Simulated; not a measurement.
**Co3Si: density, localisation and related maps**

Input

```
crystal:
  lattice:
    - [4.976470242, 0.0, 0.0]
    - [-2.488235121, 4.3097496507, 0.0]
    - [0.0, 0.0, 3.972794]
  atoms:
    - { symbol: Co, position: [0.167472, 0.334944, 0.75], spin: 1.14 }
    - { symbol: Co, position: [0.665056, 0.832528, 0.75], spin: 1.14 }
    - { symbol: Co, position: [0.167472, 0.832528, 0.75], spin: 1.14 }
    - { symbol: Co, position: [0.832528, 0.665056, 0.25], spin: 1.14 }
    - { symbol: Co, position: [0.334944, 0.167472, 0.25], spin: 1.14 }
    - { symbol: Co, position: [0.832528, 0.167472, 0.25], spin: 1.14 }
    - { symbol: Si, position: [0.66666667, 0.33333333, 0.75] }
    - { symbol: Si, position: [0.33333333, 0.66666667, 0.25] }
basis:
  ecutwfc: 420
kpoints:
  mp_grid: { grid: [12, 12, 10] }
hamiltonian:
  xc: pbe
scf:
  occupations: { method: gaussian, width: 0.1 }
output:
  forces: true
  stress: true
  eigenvalues: true
  populations: true
  write_density: true
  write_potential: true
  elf: true
  volumetric_format: npy
magnetization:
  spin_polarized: true
relax:
  adjacent_minimum: "off"
  f_tol: 0.005
  max_steps: 80
  cell: { stress_tol: 0.05 }
```

Run with:

```sh
dft run input.yaml --threads 2 --pin off --max-ram 5120MiB --backend cpu --events-out ev --progress --plain --runs-dir out
```

Below, planes, directions and counts refer to the conventional cell (a = 4.98 Å, b = 4.98 Å, c = 3.98 Å, α = 90.00°, β = 90.00°, γ = 120.00°).

The fields are those of the relaxed geometry.

Space group P6₃/mmc; a cell that goes back to a database of computed crystals (as listed there, or changed since), not necessarily the ambient phase; spin-polarised.

Method: DFT PBE, scalar-relativistic, plane waves, PAW.

The density is the valence pseudo-density of a PAW calculation; it isn't the true density close to the nuclei.

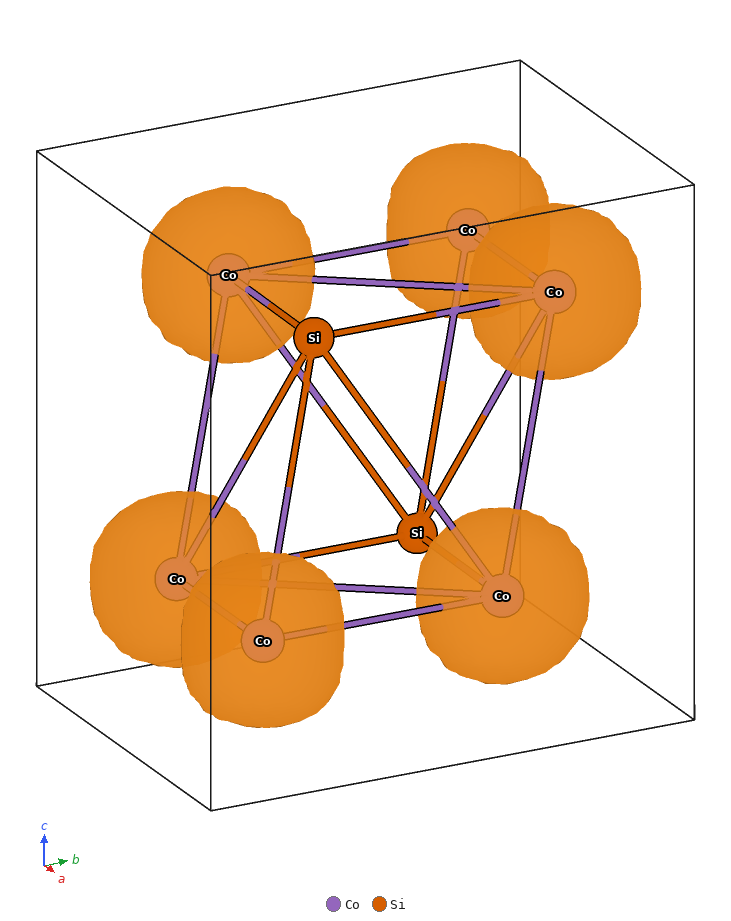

Figure 1. Isosurface of the spin density (up minus down) at +0.2 e/Å³ (orange), seen slightly off an axis. Sticks mark near contacts.

Describe the spin distribution.

Answer. The largest spin moments sit on Co: +1.0 μB (×6) in one cell of 8 atoms, with smaller moments on Si (up to −0.07 μB): parallel moments (a ferromagnetic arrangement) in this solution. The cell of the calculation (8 atoms) carries 5.8 μB of net spin moment.

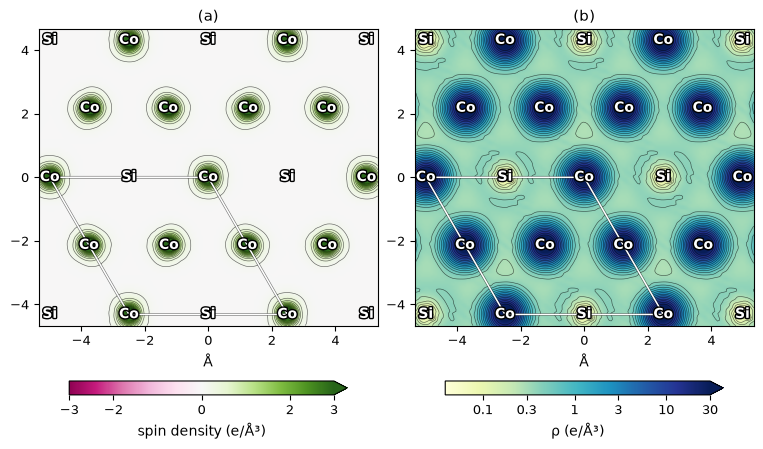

Figure 2. (a) magnetisation density (up minus down); (b) valence electron density on the (001) plane of the conventional cell.

Interpret the plot.

Answer. The plane passes through Co and Si nuclei.
Co–Co (2.47 Å): ρ at the midpoint is about 0.36 e/Å³.
Co–Si (2.49 Å): ρ at the midpoint is about 0.36 e/Å³.
Co–Co (2.51 Å): ρ is about 0.33 e/Å³ halfway.
Between the atoms the lowest density in this plane is 0.26 e/Å³.

Does the calculation give a band gap?

Answer. It is gapless in this calculation (a metal or semimetal).

Cost: a run of the PBE cell relaxation behind this (8 atoms in its input) needed 96 s (wall time) on 2 threads of AMD EPYC 9R45 (Zen 5), with a peak memory of 1.2 GiB. The host was shared, so the time is rough. The program was a development build.
